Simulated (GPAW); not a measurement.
System: Ta₄C₃ (space group Pm-3m).

Computed with GPAW 26.7.0: PAW DFT in plane waves, on a grid or in atomic orbitals, no spin polarisation; energies at scaled volumes of the given cell, shape and fractions fixed, counted from the fit's minimum, third-order Birch-Murnaghan fit. All runs: no spin polarisation.

occupations Fermi–Dirac; smearing width 0.05 eV; wave cutoff 800 eV.

Settings that differ: PBEsol: k mesh 6×6×6, potentials PAW-data-sets-made-by gpaw-setup-for-the-functional; LDA: k mesh 5×5×5, potentials GPAW-PAW-data-sets-(gpaw-data-1.2.1).

What does the calculation give for the pressure against volume, with one curve for each functional? The cases: PBEsol; LDA.

The fitted equilibrium volumes, smallest first, are LDA 11.954, PBEsol 12.215 Å³/atom. The fitted bulk moduli, smallest first, are PBEsol 310.4, LDA 324.6 GPa. For PBEsol, the pressure falls from 11.46 GPa at volume 11.80 Å³/atom to −22.30 GPa at 13.30 Å³/atom, and changes sign near 12.21 Å³/atom. For LDA, the pressure falls from 4.26 GPa at volume 11.80 Å³/atom to −27.86 GPa at 13.30 Å³/atom, and changes sign near 11.95 Å³/atom.

PBEsol:
| volume (Å³/atom) | pressure (GPa) |
| --- | --- |
| 11.80 | 11.46 |
| 12.05 | 4.25 |
| 12.30 | −2.24 |
| 12.55 | −8.08 |
| 12.80 | −13.34 |
| 13.05 | −18.06 |
| 13.30 | −22.30 |

LDA:
| volume (Å³/atom) | pressure (GPa) |
| --- | --- |
| 11.80 | 4.26 |
| 12.05 | −2.65 |
| 12.30 | −8.85 |
| 12.55 | −14.41 |
| 12.80 | −19.39 |
| 13.05 | −23.86 |
| 13.30 | −27.86 |

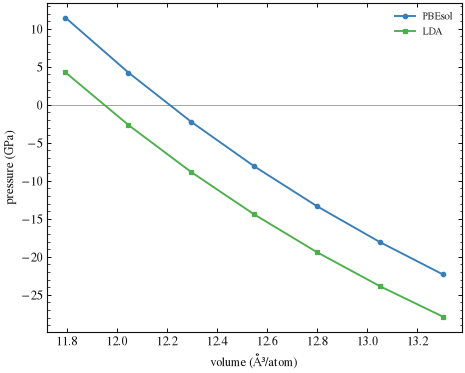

Wall times with 7 atoms in the input: LDA equation of state, 5.4 min; PBEsol equation of state, 11 min. They ran on one thread of Arm Neoverse V2. Each time covers all that its run computed. The hosts were shared with other jobs, which can slow a run.
